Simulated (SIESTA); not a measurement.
System: Ge (space group Fd-3m).

Calculation (SIESTA 5.4.2): DFT in numerical atomic orbitals with pseudopotentials, no spin polarisation; energies at scaled volumes of the given cell, shape and fractions fixed, counted from the fit's minimum, third-order Birch-Murnaghan fit. All runs: no spin polarisation.

```csv
setting,value
k mesh,8×8×8
occupations,Fermi–Dirac
smearing width,0.05 eV
potentials,"PseudoDojo 0.4 standard, converted to PSML, two zetas on semicore shells"
```

Predict the pressure against volume, with one curve for each functional. The cases: PBEsol; LDA.

The fitted equilibrium volumes, smallest first, are LDA 22.515, PBEsol 23.192 Å³/atom. The fitted bulk moduli, smallest first, are PBEsol 67.2, LDA 71.3 GPa. For PBEsol, the pressure falls from 7.20 GPa at volume 21.28 Å³/atom to −2.20 GPa at 24.00 Å³/atom, and changes sign near 23.23 Å³/atom. For LDA, the pressure falls from 4.57 GPa at volume 21.28 Å³/atom to −3.98 GPa at 24.00 Å³/atom, and changes sign near 22.53 Å³/atom.

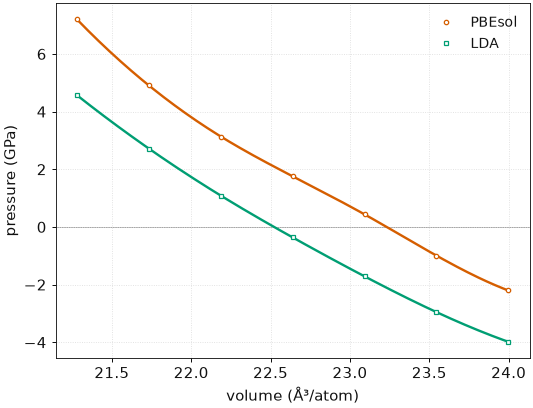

Limits of the calculation: mulliken charges mean little with such far-reaching orbitals.

Time and hardware: 16 timed runs behind this (inputs of 2 atoms) needed 47 s to 7.4 min of wall time each (median 63 s), on one thread of Arm Neoverse V1 or Intel Xeon 6975P-C (Granite Rapids). Of these: PBEsol single point (7 runs), 54 to 65 s each; LDA equation of state, 7.4 min. The times give a sense of scale, and aren't a controlled comparison. The hosts were shared with other jobs.
